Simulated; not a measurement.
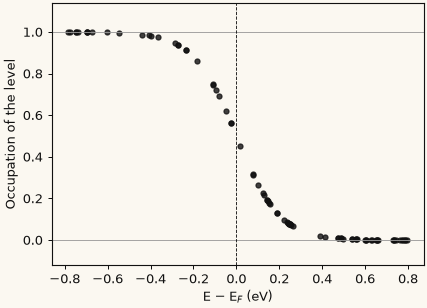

Occupations of the one-electron levels of the k mesh against their energy, from a run on CaSn, space group Cmcm (No. 63), 4 atoms in the cell, with the program.

> Name the smearing function and its width.

Fermi-Dirac smearing with a width of 0.1 eV. The occupations stay between 0 and 1 and have long exponential tails; the slope at the Fermi level is 1/(4 × width).

The run behind this (4 atoms in its input) took 3.2 s of wall time on one thread of AMD EPYC 9R45 (Zen 5). The host was shared with other jobs. The program was a development build.
